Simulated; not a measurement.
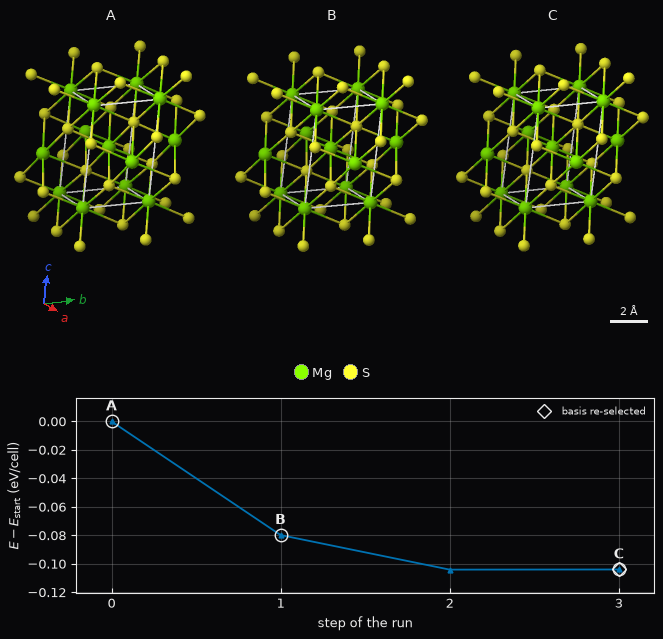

Frames of a relaxation of a crystal of MgS (set up in P1) (coarse preliminary run), marked on the history of the run. The picture is a ball-and-stick view of the cell of the calculation, reduced to other axes, seen slightly off an axis. Lengths and directions refer to the drawn axes.

These are results of an electronic-structure code, DFT PBE, scalar-relativistic, plane waves, PAW, not measurements. Set-up: plane-wave cutoff 420 eV; k-point mesh 6 × 6 × 6; occupations gaussian; smearing width 0.1 eV; no spin polarisation; cell and atoms relaxed; force threshold 0.025 eV/Å; at most 60 steps.

What happens along the run?

Over 2 accepted moves (3 points after the start) the energy falls by 0.104 eV per cell of the calculation. Largest force component: 0.26 eV/Å at the start, 0.0059 eV/Å at the end. Pressure: −2.70 GPa at the start and −0.02 GPa at the end. At 1 point the geometry stayed and the basis and grid were re-selected for the new cell (energy shift of 0.1 meV per cell of the calculation at most each time). The atom that moves furthest relative to the cell is an S atom (0.12 Å along +a). By element the largest moves are S 0.12 Å, Mg 0.07 Å. The drawn cell changes as follows: a 3.681 → 3.703 Å (+0.6 %), b 3.735 → 3.701 Å (−0.9 %), c 6.529 → 6.404 Å (−1.9 %), α 74.9° → 73.1°, β 74.2° → 73.2°, γ 61.7° → 59.9°; the volume changes by −4.8 %. Near-neighbour distances that change, for instance: Mg–S 2.826 → 2.615 Å, Mg–S 2.801 → 2.617 Å, Mg–S 2.723 → 2.614 Å, Mg–S 2.534 → 2.617 Å. Among the angles between lasting bonds that change: Mg–S–Mg 97.2° → 90.0°, Mg–S–Mg 173.8° → 179.9°, S–Mg–S 95.3° → 90.1°. Within 0.06 Å the space group is P1 at the start and Fm-3m at the end; at a tighter tolerance it can be lower. Energy changes below include the shifts from bases selected anew. From step 0 to 1: an S atom moves most (0.07 Å), volume −5.0 %, energy −79.8 meV per cell of the calculation. From step 1 to 3: an S atom moves most (0.05 Å), volume +0.2 %, energy −24.2 meV per cell of the calculation.

The PBE cell relaxation behind this (4 atoms in its input) needed 30 s of wall time on one thread of Intel Xeon 6975P-C (Granite Rapids), with a peak memory of 0.51 GiB. Launch command: `dft run input.yaml --threads 1 --pin off --max-ram 2560MiB --backend cpu --events-out ev --progress --plain --runs-dir out`. The host was shared, so the time is rough. The program was a development build.
